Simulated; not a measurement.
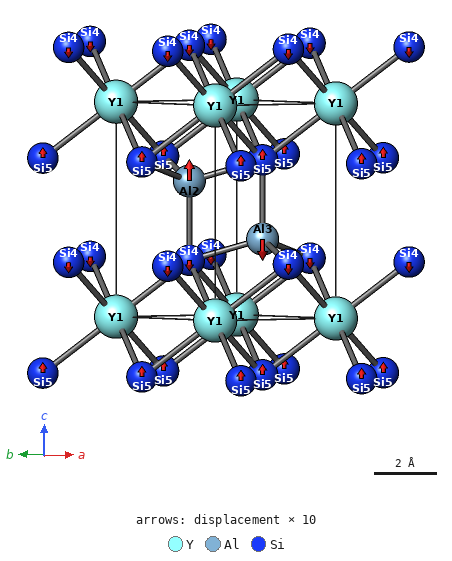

This is a relaxation of a crystal of YAl$_{2}$Si$_{2}$ (set up in P-3m1). The starting structure is drawn; red arrows show the displacements (the part carried along by the change of the cell is left out), 10 times their true length.

The picture is a ball-and-stick view of the cell of the calculation, seen from a free direction.

All numbers below come from DFT PBE, scalar-relativistic, plane waves, PAW. Set-up: plane-wave cutoff 420 eV; k-point mesh 9 × 9 × 6; occupations gaussian; smearing width 0.05 eV; no spin polarisation; cell and atoms relaxed; force threshold 0.01 eV/Å; at most 50 steps.

Atoms of which element are displaced furthest, and by how much?

Aluminium: up to 0.072 Å, against 0.036 Å for silicon.

What happened in the run?

The largest moves relative to the cell, 0.072 Å, are those of Al2 and Al3. Al3 goes along −c. By element the largest moves are Al 0.072 Å, Si 0.036 Å. Y stays in place. The volume changes by −3.4 %, with a = b 4.161 → 4.208 Å (+1.1 %), c 6.956 → 6.571 Å (−5.5 %). Near-neighbour distances that change, for instance: Y1–Si4 3.028 → 2.969 Å, Al2–Si4 2.564 → 2.530 Å, Al2–Si5 2.503 → 2.510 Å. Among the angles between lasting bonds that change: Si4–Y1–Si4 86.8° → 90.3°, Si4–Y1–Si5 93.2° → 89.7°. The space group stays P-3m1 (No. 164). The energy falls by 22.3 meV per atom in 3 accepted moves (4 points after the start). Largest force component: 0.2 eV/Å at the start, 0.0097 eV/Å at the end. The pressure goes from −2.29 to −0.05 GPa. The SCF was repeated once at an unchanged geometry on a basis and grid sized afresh for the cell, which shifted the energy by less than 0.05 meV per atom at most.

Cost: the PBE cell relaxation behind this (5 atoms in its input) took 3.7 s on 8 threads of Intel Xeon 6975P-C (Granite Rapids), with a peak memory of 0.58 GiB. The command was `dft run input.yaml --threads 8 --pin off --max-ram 14336MiB --backend cpu --events-out ev --progress --plain --runs-dir out`. The host was shared, so the time is rough. The program was a development build.
